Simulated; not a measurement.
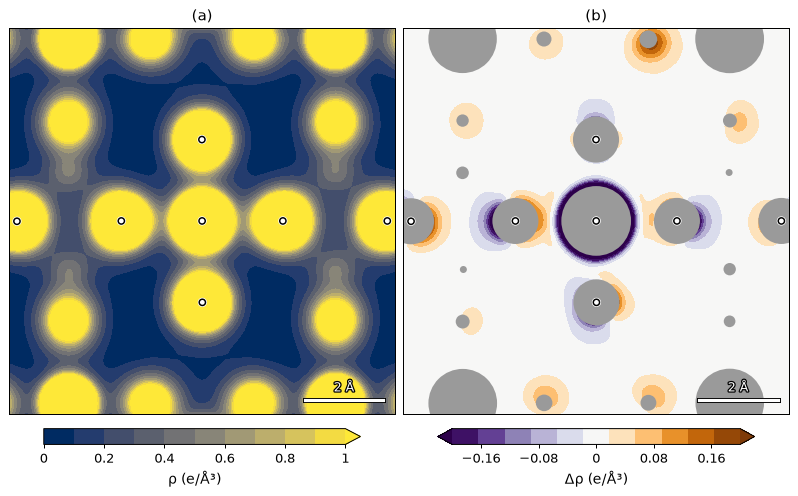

A point defect in HfO2, in a 48-site supercell (relaxed): (a) valence pseudo-density and (b) its difference from the perfect crystal, on a plane through the defect site (centre) and two of its neighbours; periodic copies of the defect may show near the edges. Circles mark nuclei; grey discs cover the cores in (b).

Host space group P4_2/mnm; k mesh 2×2×1, Gaussian smearing of 0.05 eV; spin-polarised. The host cell comes from a database of computed structures, not from a measurement. Periodic copies of the defect are only 7.5 Å apart, so its states may overlap. The defect started at one place with small seeded moments; other sites and spin states weren't tried.

The calculation used an electronic-structure code, DFT PBE, scalar-relativistic, plane waves, PAW.

> Which defect is it: an oxygen vacancy, Sn on a hafnium site or interstitial Li?

Sn on a hafnium site: the site holds an atom whose density differs from that of its host twins. Counted by group, the number of valence electrons is unchanged (the map also holds the semicore shells that the PAW files keep).

Run times: 2.3 min (neutral defect) and 7.8 s (perfect supercell), on 4 threads of Intel(R) Xeon(R) Platinum 8488C (Sapphire Rapids) (shared host).
